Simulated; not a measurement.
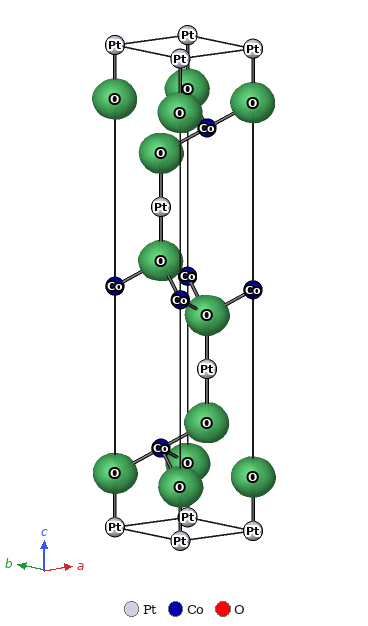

The picture shows: CoPtO2. Isosurface of the electron localisation function at 0.7 (green), seen at an oblique angle. Core shells and regions of very low density are left out. Sticks mark near contacts.

Space group R-3m; a cell that goes back to a database of computed crystals (as listed there, or changed since), not necessarily the ambient phase; computed pressure about −5 GPa in this cell; the program warned that a starting moment wasn't kept; spin-polarised, but the moments vanished.

Computed with an electronic-structure code, Kohn-Sham DFT of a periodic cell, PBEsol, built-in PAW.

In a PAW calculation such maps are meaningful between the atoms, not at the nuclei.

Q: Identify the bonds, lone pairs and shells in this picture.

A: The surface consists of six regions wrapped around O (the valence shell of each), counted in one cell of 12 atoms. Regions shared between cells count once. Along the contacts the grid gives the following. Co–O (1.90 Å): the ELF peaks at about 0.85 in the valence shell of O, 0.6 Å from its nucleus, and is about 0.20 at the midpoint; no shared electron pair shows on this line. Pt–O (2.00 Å): the ELF peaks at about 0.85 in the valence shell of O, 0.6 Å from its nucleus, and is about 0.20 at the midpoint.

Q: Does the calculation give a band gap?

A: It has no gap at the Fermi level in this calculation; for some compounds with open d or f shells that is a failure of the functional, or of the magnetic order tried, and not a property.

The PBEsol band structure behind this (4 atoms in its input) took 22 s on 2 threads of Intel Xeon 6975P-C (Granite Rapids), with a peak memory of 0.62 GiB. Command: `dft run input.yaml --threads 2 --pin off --max-ram 5632MiB --backend cpu --events-out ev --progress --plain --runs-dir out`. The host was shared with other jobs. The program was a development build.
